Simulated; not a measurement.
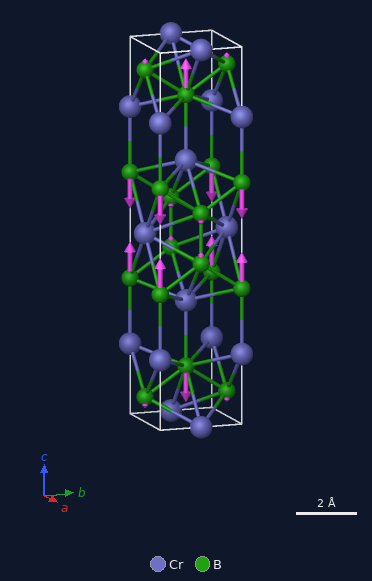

One vibrational mode of solid Cr3B4 at the zone centre. The pink arrows are the displacements of the atoms (eigenvector over the root of the mass), of arbitrary overall length and sign. A ball-and-stick model of the conventional cell (2 times the calculation's cell), seen slightly off an axis. Lengths and directions refer to the drawn axes.

All numbers below come from DFT PBE, scalar-relativistic, plane waves, PAW.

The input:
```yaml
crystal:
  lattice:
    - [-1.46390981, 1.4700100002, 6.5020326511]
    - [1.46390981, -1.4700100002, 6.5020326511]
    - [1.46390981, 1.4700100002, -6.5020326511]
  atoms:
    - { symbol: Cr, position: [0.8143034803, 0.8143034803, 0.0] }
    - { symbol: Cr, position: [0.1856965197, 0.1856965197, 0.0] }
    - { symbol: Cr, position: [0.5, 0.0, 0.5] }
    - { symbol: B, position: [0.6400838595, 0.6400838595, 0.0] }
    - { symbol: B, position: [0.3599161405, 0.3599161405, 0.0] }
    - { symbol: B, position: [0.0663963432, 0.5663963432, 0.5] }
    - { symbol: B, position: [0.9336036568, 0.4336036568, 0.5] }
basis:
  ecutwfc: 420
kpoints:
  mp_grid: { grid: [18, 18, 18] }
hamiltonian:
  xc: pbe
scf:
  occupations: { method: fermi_dirac, width: 0.15 }
output:
  eigenvalues: true
phonons:
  method: dfpt
  eigenvectors: true
```

Command:
```bash
dft run input.yaml --threads 4 --pin off --max-ram 8192MiB --backend cpu --events-out ev --progress --plain --runs-dir out
```

The frequencies depend somewhat on the k-mesh and the smearing.

Q: What mode is this, and where does it lie in the spectrum?

A: This is the A_g mode at 568 cm⁻¹, optical level 14 of 18, counted from below, Raman-active by symmetry. The Cr (2d) atoms stay at rest; the Cr (4i) atoms hardly move; all motion is along c; atoms of one kind move against one another, with no net shift of any sublattice; the kinetic energy is shared as B 99 %, Cr 1 %.

The PBE phonon run behind this took 30 min (wall time) on 4 threads of AMD EPYC 7R43 (Zen 3), with a peak memory of 5.7 GiB. The host was shared, so the time is rough. The program was a development build.
